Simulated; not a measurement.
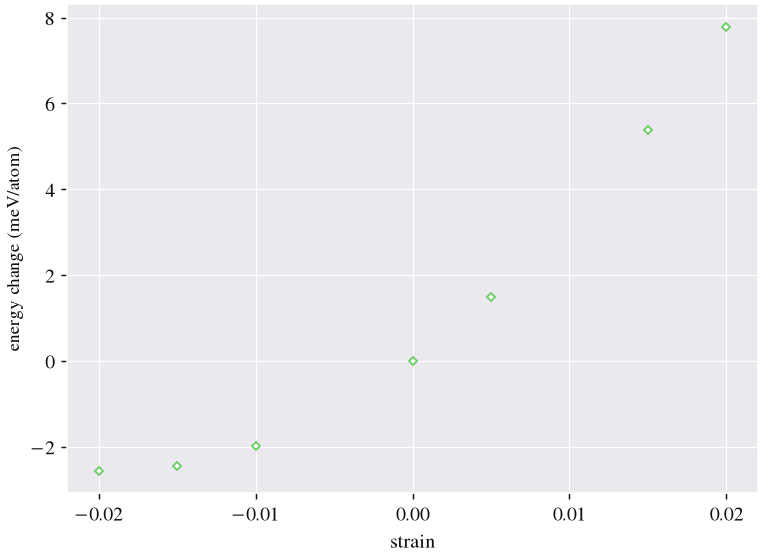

The plot gives the computed energy change against strain.

Computed with an electronic-structure code: homogeneous strain of a crystal along one Voigt pattern with engineering shear, fractional coordinates fixed, by plane-wave density functional theory with PAW datasets, free energies less that of the undisturbed cell, pressure positive in compression; scalar-relativistic. Level: PBEsol, no spin polarisation.

Question: For which of these solids was it computed?
A. KCl, Pm-3m (No. 221), 28.3 Å³/atom, strain pattern [1, 1, 0, 0, 0, 0]
B. CaO, I4/mmm (No. 139), 23.7 Å³/atom, strain pattern [0, 0, 1, 0, 0, 0]
C. TiZn, Pm-3m (No. 221), 15.2 Å³/atom, strain pattern [0, 1, 0, 0, 0, 0]

Answer: C, TiZn: energy change from −2.56 meV/atom to 7.79 meV/atom. The others give: CaO, energy change from 0 meV/atom to 129 meV/atom; KCl, energy change from −6.89 meV/atom to 13.15 meV/atom.

For CaO, limits of the calculation: reference crystal is not relaxed.

For KCl, limits of the calculation: reference crystal is not relaxed.

For TiZn, limits of the calculation: reference crystal is not relaxed.

Timing: 22 of the runs behind this (PBEsol single point; inputs of 2 to 4 atoms) took 0.74 to 5 s of wall time each (median 2.8 s), on one thread (processor not recorded). The program was a development build.
